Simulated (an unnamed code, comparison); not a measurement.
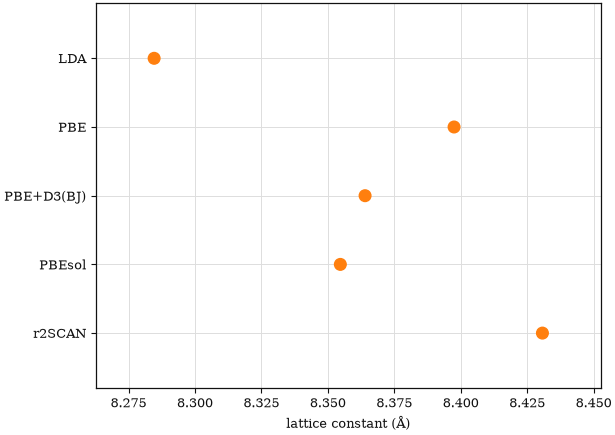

The plot gives the lattice constant a (I4/mcm, standard setting) of In₅Bi₃ (In5Bi3 structure), space group I4/mcm (No. 140) by several levels of theory; the measured value is left out.

Calculation (unnamed code): density functional and related methods for the ideal system with static nuclei, beside a published experiment.

The measurement: literature value.

Settings: LDA: 420 eV, k mesh 6×6×6, own relaxed cell; PBE: 420 eV, k mesh 6×6×6, own relaxed cell; PBE+D3(BJ): 420 eV, k mesh 6×6×6, own relaxed cell; PBEsol: 420 eV, k mesh 6×6×6, own relaxed cell; r2SCAN: 500 eV, k mesh 6×6×6, own relaxed cell.

> Where does the measured value lie?

The measured value is 8.54 Å. Nearest: r2SCAN. From nearest to farthest: r2SCAN 8.431 (−1.3 %); PBE 8.397 (−1.7 %); PBE+D3(BJ) 8.364 (−2.1 %); PBEsol 8.355 (−2.2 %); LDA 8.285 (−3.0 %) (values in Å). All levels lie below the measurement.

Note: measured value quoted from an earlier experiment; about the measurement: Literature value quoted for comparison with a RHEED pattern; original sample and temperature not stated; about the measurement and the calculation: same quantity of the same tetragonal phase; measured value is a literature one, presumably at room temperature, against a static-nuclei cell.

Notes kept with the whole set of runs made for this paper; some concern runs or levels that aren't shown here:
- Cells, moduli and phonons were computed without spin-orbit coupling.

Wall-clock times with 16 atoms in the input, where recorded: PBE single point, 9.1 s; PBE+D3(BJ) cell relaxation, 3.9 min; PBE cell relaxation, 4.2 min; LDA cell relaxation, 4.4 min; PBEsol cell relaxation, 5.2 min; r2SCAN cell relaxation, 6.6 min. They ran on 8 threads of Intel Xeon at 2.7 GHz. The times give a sense of scale, and aren't a controlled comparison. The hosts were shared with other jobs. The unnamed code was a development build.
